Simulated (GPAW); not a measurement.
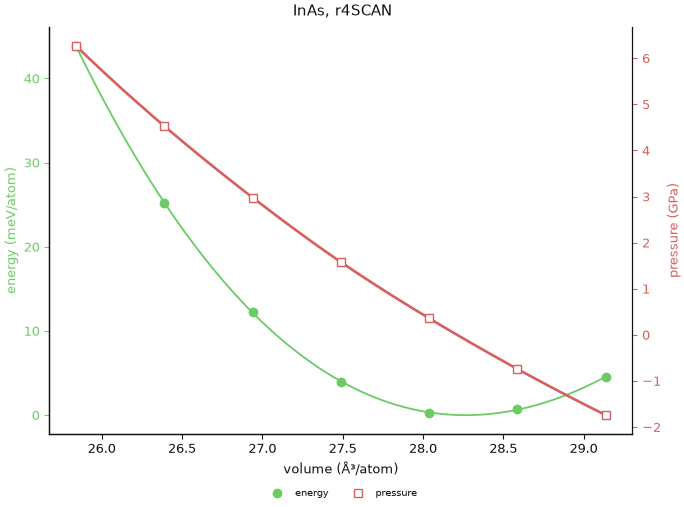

The picture above shows the energy and pressure against volume for InAs, space group F-43m (No. 216).

Cell as given: a = 4.268 Å, b = 4.268 Å, c = 4.268 Å, α = 60.00°, β = 60.00°, γ = 60.00°; 2 atoms.

Calculation (GPAW 26.7.0): PAW DFT in plane waves, on a grid or in atomic orbitals, no spin polarisation; energies at scaled volumes of the given cell, shape and fractions fixed, counted from the fit's minimum, third-order Birch-Murnaghan fit. Level: r4SCAN.

```json
{"setting": "k mesh", "value": "6×6×6"}
{"setting": "occupations", "value": "Fermi–Dirac"}
{"setting": "smearing width", "value": "0.05 eV"}
{"setting": "potentials", "value": "GPAW PAW data sets (gpaw data 1.2.1)"}
{"setting": "wave cutoff", "value": "600 eV"}
{"setting": "program settings", "value": "basis pw"}
```

The numbers behind the figure:

```json
{"volume (Å³/atom)": "25.84", "energy (meV/atom)": "43.88", "pressure (GPa)": "6.27"}
{"volume (Å³/atom)": "26.39", "energy (meV/atom)": "25.24", "pressure (GPa)": "4.53"}
{"volume (Å³/atom)": "26.94", "energy (meV/atom)": "12.26", "pressure (GPa)": "2.98"}
{"volume (Å³/atom)": "27.49", "energy (meV/atom)": "3.96", "pressure (GPa)": "1.58"}
{"volume (Å³/atom)": "28.04", "energy (meV/atom)": "0.30", "pressure (GPa)": "0.36"}
{"volume (Å³/atom)": "28.59", "energy (meV/atom)": "0.71", "pressure (GPa)": "-0.74"}
{"volume (Å³/atom)": "29.14", "energy (meV/atom)": "4.56", "pressure (GPa)": "-1.74"}
```

Keep in mind: the fit and the printed pressures don't fully agree, or the minimum lies near the end of the range.

Cost: the r4SCAN equation of state behind this (2 atoms in its input) took 2 min of wall time on one thread of Intel Xeon 6975P-C (Granite Rapids). The host was shared with other jobs, which can slow a run.
